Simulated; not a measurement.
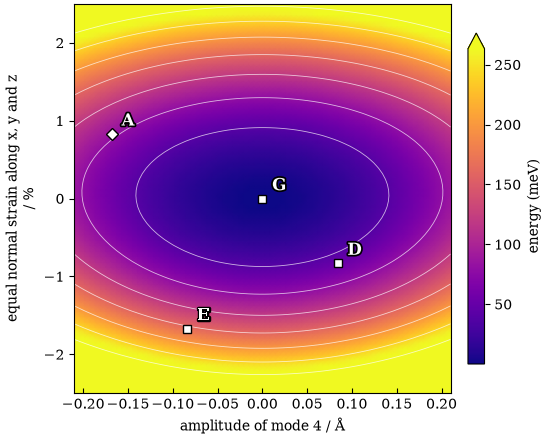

Te2W (P-3m1, No. 164; 6 atoms in the cell). The energy is mapped over a normal mode and a strain (zone-centre modes of the 6-atom cell of this scan) (x along [1 0 0], y along [1 2 0], z along [0 0 1] of the conventional cell). The first coordinate is: amplitude of mode 4 (36 cm⁻¹), largest displacement in the unstrained cell; the second: equal normal strain along x, y and z. Nothing is relaxed (the pattern is fixed in fractional coordinates). The grid has 11 × 7 points; 42 points were computed and 35 follow by symmetry. Points are written as (first, second). Energies are in meV per cell, from the lowest grid point. The calculation used DFT PBEsol+D3(BJ), scalar-relativistic, plane waves, PAW. Settings: cutoff 420 eV, k-mesh 9×9×2 in the order of the run's cell vectors, gaussian smearing 0.05 eV, no spin polarisation.

In the figure: a smooth colour map with a few white contour lines, one colour for all values above the top of the scale, lettered points. Between grid points the surface is interpolated.

Is A the lowest point of the computed grid?

Answer. No. A lies 85 meV above the lowest grid point, which is at (0.000 Å, 0.00 %).

What kind of point is each of A, E, G: minimum, saddle, maximum or slope?

Answer. A: on a slope; E: on a slope; G: minimum. (In these two coordinates alone; a stationary point may lie a little off the grid point.)

Rank the lettered points by energy, lowest first.

Answer. G (0 meV), D (52 meV), A (85 meV), E (166 meV).

PAW datasets: the set soft_1.

The run behind this (6 atoms in its input) took 5.3 min on 2 threads of Intel Xeon 6975P-C (Granite Rapids). Launch command: `dft run input.yaml --threads 2 --pin off --max-ram 4096MiB --backend cpu --events-out ev --progress --plain --runs-dir out`. The host was shared, and the program was a development build.
